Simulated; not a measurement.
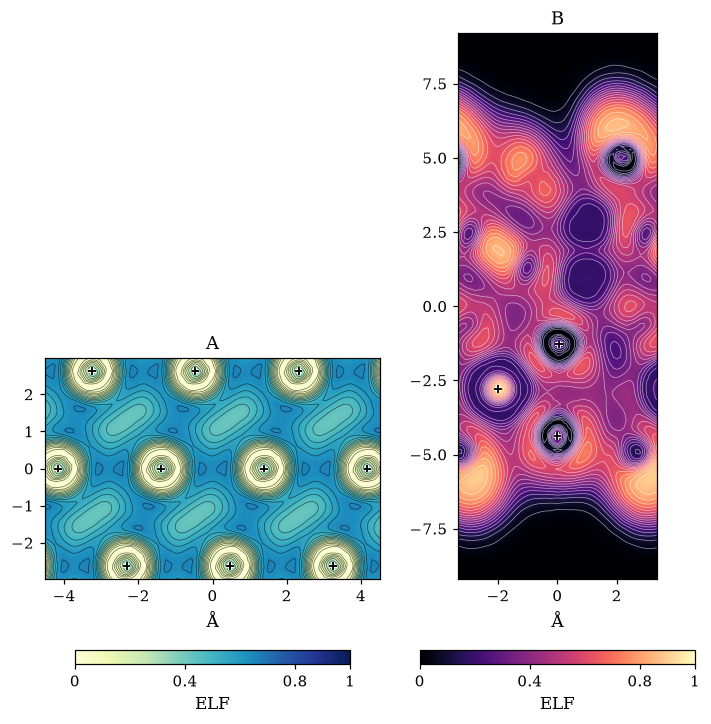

The ELF of 2 systems, each on a plane through atoms (crosses mark nuclei in the plane).

Theory: DFT PBEsol, scalar-relativistic, plane waves, PAW.

System 1: Al2Cu (slab), the (110) plane of the calculation cell, a cut from vacuum to vacuum. Computed without spin polarisation.

System 2: Al, the (001) plane of the conventional cell. Space group P-1; a cell that goes back to a database of computed crystals (as listed there, or changed since), not necessarily the ambient phase; not relaxed (largest force 0.4 eV/Å).

```
CELL_PARAMETERS angstrom
1.60644 -1.60644 1.60644
-1.60644 -1.60644 1.60644
0.48193 -6.90769 -5.94382
ATOMIC_POSITIONS crystal
Al 0.86250 0.75000 0.12500
Al 0.13750 0.25000 0.87500
Al 0.71250 0.75000 0.62500
Al 0.28750 0.25000 0.37500
```

Q: Which map belongs to which system?

A: Panel A is system 2, Al: the plane holds Al. Al–Al (2.78 Å): the ELF peaks at about 0.65 between the atoms. Panel B is system 1, Al2Cu: the plane holds Al and Cu.

Wall time of the runs: PBEsol single point (4 atoms), 18 s on 2 threads of AMD EPYC 9R45 (Zen 5); PBEsol relaxation (18 atoms), 9.5 min on 2 threads of Intel Xeon Platinum 8259CL (Skylake/Cascade Lake). Each time covers all that its run computed. The hosts were shared, so the times are rough. The program was a development build.
